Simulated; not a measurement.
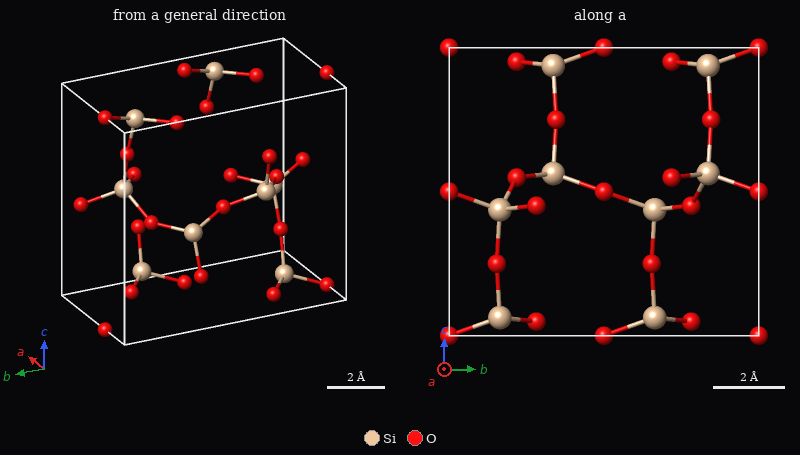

We look at a ball-and-stick model of the crystal from a general direction and along the a axis. The frame is the conventional unit cell; atoms at its boundary are shown with their periodic copies.

Edges and angles: a = 4.929 Å, b = 8.819 Å, c = 8.203 Å, α = 90.00°, β = 90.00°, γ = 90.00°.

Bonds shown: O–Si up to 2.05 Å (cut-off distances).

### Read off the composition.

SiO$_{2}$. The cell holds 8 Si, 16 O, counting shared atoms by their share.

### Give the crystal system and centring.

Base-centred orthorhombic.

### What are the neighbours of Si?

Four O in a tetrahedral arrangement at about 1.6 Å.

The cell started as a structure listed in the Materials Project. Earlier steps of the study, as a rule a relaxation of our own, may have changed the cell and positions, so they can lie some per cent off the listed ones. It was the input of a calculation with the program.

At this level of theory the run's own cell isn't at rest (compressed, at 4 GPa), so its distances can differ from those at equilibrium, the more so the softer the solid.

Run time: the PBE band structure behind this (12 atoms in its input) took 2.7 s of wall time on one NVIDIA H100 GPU, with 2 threads of AMD EPYC 7R13 (Zen 3). The host was shared, so the time is rough. The program was a development build.
